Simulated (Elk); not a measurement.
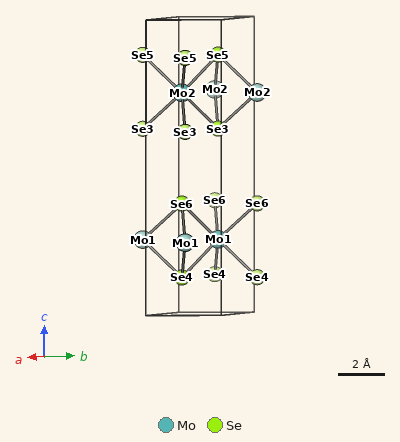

Fig. 1: The input geometry (ball-and-stick view of the cell of the calculation, seen at an oblique angle; neighbours outside the cell are drawn fainter; atoms are numbered from 1 in the order of the input).

# Single-point calculation of MoSe2

MoSe2 (6 atoms in the cell), computed with DFT, PBEsol, all-electron APW+lo, Dirac cores, scalar-relativistic bands; ground state, no spin polarisation (Elk 11.2.3 (patched build)).

The structure derives from an entry of the Crystallography Open Database.

Standard output
```
┌─────────────────────────────────┐
│ Elk code version 11.2.3 started │
└─────────────────────────────────┘

Info(readinput): the functional depends on the density's gradient
 twice the muffin-tin radial points are taken where nrmtscf is not given

┌──────────────────┐
│ Current task : 0 │
└──────────────────┘

Info(findsymcrys): atomic basis shift (lattice) :
   0.000000000      0.5000000000       0.000000000
See GEOMETRY.OUT for new atomic positions

Warning(gndstate): core states of species 2 leak from the muffin-tin :   0.4786037723E-03

┌──────────────────┐
│ Elk code stopped │
└──────────────────┘
```

INFO.OUT (set-up, first and last loops)
```
┌─────────────────────────┐
│ Elk code version 11.2.3 │
└─────────────────────────┘

All units are atomic (Hartree, Bohr, etc.)

┌─────────────────────────────────────────────────┐
│ Ground-state run starting from atomic densities │
└─────────────────────────────────────────────────┘

Lattice vectors :
   6.213419498       0.000000000       0.000000000
  -3.106709749       5.380979129       0.000000000
   0.000000000       0.000000000       24.37746701

Reciprocal lattice vectors :
   1.011228247      0.5838329007      -0.000000000
   0.000000000       1.167665801       0.000000000
   0.000000000      -0.000000000      0.2577456183

Unit cell volume      :    815.0430732
Brillouin zone volume :   0.3043400056

Muffin-tin inner radius fraction :   0.1000000000E-01

Nuclei treated as point charges

Species : 1 (Mo)
 parameters loaded from : Mo.in
 name : molybdenum
 nuclear charge    :   -42.00000000
 electronic charge :    42.00000000
 atomic mass :    174887.9214
 muffin-tin radius :    2.250000000
 number of radial points in muffin-tin :    897
 inner part over the whole radius :   0.9747536181E-02
 number on inner part of muffin-tin    :    641
 approximate nuclear radius :   0.8334154960E-04
 number of mesh points to nuclear radius :    333
 atomic positions (lattice), magnetic fields (Cartesian) :
  1 :   0.33333333  0.16666667  0.25000000    0.00000000  0.00000000  0.00000000
  2 :  -0.33333333 -0.16666667 -0.25000000    0.00000000  0.00000000  0.00000000

Species : 2 (Se)
 parameters loaded from : Se.in
 name : selenium
 nuclear charge    :   -34.00000000
 electronic charge :    34.00000000
 atomic mass :    143935.2749
 muffin-tin radius :    2.080000000
 number of radial points in muffin-tin :    749
 inner part over the whole radius :   0.9783368048E-02
 number on inner part of muffin-tin    :    533
 approximate nuclear radius :   0.7785908700E-04
 number of mesh points to nuclear radius :    273
 atomic positions (lattice), magnetic fields (Cartesian) :
  1 :   0.33333333  0.16666667 -0.37500000    0.00000000  0.00000000  0.00000000
  2 :  -0.33333333 -0.16666667  0.12500000    0.00000000  0.00000000  0.00000000
  3 :   0.33333333  0.16666667 -0.12500000    0.00000000  0.00000000  0.00000000
  4 :  -0.33333333 -0.16666667  0.37500000    0.00000000  0.00000000  0.00000000

Total number of atoms per unit cell :    6
Total muffin-tin volume :    246.2040946
 ratio of muffin-tin to unit cell volume :   0.3020749488

Spin treatment :
 spin-unpolarised

Number of Bravais lattice symmetries :   24
Number of crystal symmetries         :   24
Crystal has inversion symmetry
Real symmetric eigensolver will be used

k-point grid :      6     6     2
k-point offset :    0.000000000       0.000000000       0.000000000
k-point set is reduced with full crystal symmetry group
Total number of k-points :       14

Muffin-tin radius times maximum |G+k| :    7.500000000
 using average radius
Maximum |G+k| for APW functions       :    3.510140406
Maximum (1/2)|G+k|²                   :    6.160542834
Maximum |G| for potential and density :    14.00000000
Constant for pseudocharge density :    8
 order of it for each species :   15  15
 order of it for pair densities of each species (exact exchange by exxq0 0: 16) :   12  11
Radial integration step length :    4

G-vector grid sizes :     28    28   112
Number of G-vectors :    37675

Maximum angular momentum used for
 APW functions            :    9
 outer part of muffin-tin :    7
 inner part of muffin-tin :    2

Total nuclear charge    :   -220.0000000
Total core charge       :    128.0000000
Total valence charge    :    92.00000000
Total excess charge     :    0.000000000
Total electronic charge :    220.0000000

Effective Wigner radius, rₛ :   0.9598935871

Number of empty states         :     30
Total number of valence states :     77
Total number of core states    :    128

Third-order local-orbitals added for an l without core states : T
Total number of local-orbitals :    116

Exchange-correlation functional :     22     0     0
 PBEsol, Phys. Rev. Lett. 100, 136406 (2008)
 gradient requirement :    1
 generalised gradient approximation (GGA)

Smearing type :    3
 Fermi-Dirac
Smearing width :   0.1000000000E-02
Effective electronic temperature (K) :    315.7750248

Mixing type :    3
 Broyden mixing, J. Phys. A: Math. Gen. 17, L317 (1984)

Kohn-Sham potential initialised from atomic data

┌──────────────────────────────┐
│ Self-consistent loop started │
└──────────────────────────────┘

┌─────────────────┐
│ Loop number : 1 │
└─────────────────┘

Energies :
 Fermi                       :     0.21743852222260
 sum of occupied eigenvalues :     -10448.286124662
 electron kinetic            :      18328.014426694
 core electron kinetic       :      17309.669692986
 Coulomb                     :     -35550.673132857
 Coulomb potential           :     -28001.178473825
 nuclear-nuclear             :     -1993.9061096102
 electron-nuclear            :     -39153.710339040
 Hartree                     :      5596.9433157929
 Madelung                    :     -21550.083895944
 xc potential                :     -775.12207753100
 exchange                    :     -575.90766609668
 correlation                 :     -12.648960126838
 electron entropic           :    -0.12886142576112E-08
 total energy                :     -17811.215332388

Charges :
 core                        :    128.0000000
 valence                     :    92.00000000
 interstitial                :    15.33673566
 muffin-tins (core leakage)
  species : 1 (Mo)
   atom 1                    :    38.89899196     (  0.4337990990E-05)
   atom 2                    :    38.89899196     (  0.4337990990E-05)
  species : 2 (Se)
   atom 1                    :    31.71632011     (  0.4870570608E-03)
   atom 2                    :    31.71632011     (  0.4870570608E-03)
   atom 3                    :    31.71632011     (  0.4870570608E-03)
   atom 4                    :    31.71632011     (  0.4870570608E-03)
 total in muffin-tins        :    204.6632643
 total calculated charge     :    219.9968036
 total charge                :    220.0000000
 error                       :   0.3196434472E-02

[... loops left out ...]

┌──────────────────┐
│ Loop number : 16 │
└──────────────────┘

Energies :
 Fermi                       :     0.32210516715678
 sum of occupied eigenvalues :     -10426.909973698
 electron kinetic            :      18337.523556813
 core electron kinetic       :      17309.900246689
 Coulomb                     :     -35557.788098536
 Coulomb potential           :     -27991.034567953
 nuclear-nuclear             :     -1993.9061096102
 electron-nuclear            :     -39178.572473797
 Hartree                     :      5614.6904848712
 Madelung                    :     -21562.270814560
 xc potential                :     -773.39896255780
 exchange                    :     -576.44721406369
 correlation                 :     -12.655541000331
 electron entropic           :    -0.46315611372849E-09
 total energy                :     -17809.367296788

Charges :
 core                        :    128.0000000
 valence                     :    92.00000000
 interstitial                :    14.86154335
 muffin-tins (core leakage)
  species : 1 (Mo)
   atom 1                    :    39.45487774     (  0.4018579883E-05)
   atom 2                    :    39.45487774     (  0.4018579883E-05)
  species : 2 (Se)
   atom 1                    :    31.55717529     (  0.4786037723E-03)
   atom 2                    :    31.55717529     (  0.4786037723E-03)
   atom 3                    :    31.55717529     (  0.4786037723E-03)
   atom 4                    :    31.55717529     (  0.4786037723E-03)
 total in muffin-tins        :    205.1384567
 total calculated charge     :    219.9968084
 total charge                :    220.0000000
 error                       :   0.3191583388E-02

┌──────────────────────────────┐
│ Self-consistent loop stopped │
└──────────────────────────────┘

Warning : core states of species 2 leak from the muffin-tin :   0.4786037723E-03

Wrote STATE.OUT
```

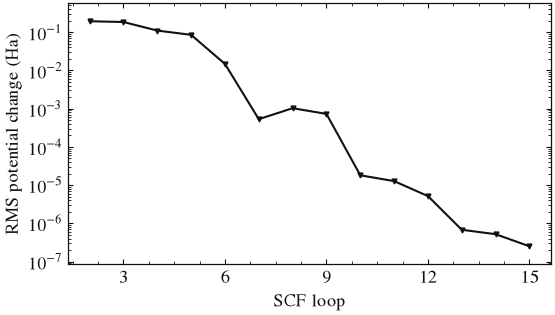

Fig. 2: Convergence of the self-consistent field: RMS potential change against the SCF loop. The residual falls almost steadily, with no more than small rises.

The run was set up as follows.

Input (elk.in)
```
tasks
  0

xctype
  22

rgkmax
  7.5

gmaxvr
  14.0

lmaxapw
  9

lmaxo
  7

lmaxi
  2

nrmtscf
  1.5

lradstp
  4

nempty
  5

epspot
  1e-06

epsengy
  0.0001

maxscl
  150

swidth
  0.001

sppath
  './'

avec
  6.21341949773 0.00000000000 0.00000000000
  -3.10670974887 5.38097912941 0.00000000000
  0.00000000000 0.00000000000 24.37746700767

atoms
  2
  'Mo.in'
  2
  0.333333333333 0.666666666667 0.250000000000   0.000 0.000 0.000
  0.666666666667 0.333333333333 0.750000000000   0.000 0.000 0.000
  'Se.in'
  4
  0.333333333333 0.666666666667 0.625000000000   0.000 0.000 0.000
  0.666666666667 0.333333333333 0.125000000000   0.000 0.000 0.000
  0.333333333333 0.666666666667 0.875000000000   0.000 0.000 0.000
  0.666666666667 0.333333333333 0.375000000000   0.000 0.000 0.000

ngridk
  6 6 2
```

Command:
```bash
OMP_NUM_THREADS=2 elk
```

Results in brief

- outcome: converged
- space group (tolerance 0.01 Å): P6₃/mmc (194)
- total energy: −17809.367297 hartree
- Fermi energy: 0.322105 hartree
- gap on the k-point mesh: 0.85 eV
- hardware: 2 threads of Arm Neoverse N1, 98 GiB of memory available, shared host
- wall time: 58 s (CPU time 1.8 min)
- peak memory: 0.18 GiB

The program warns: core states of species 2 leak from the muffin-tin.
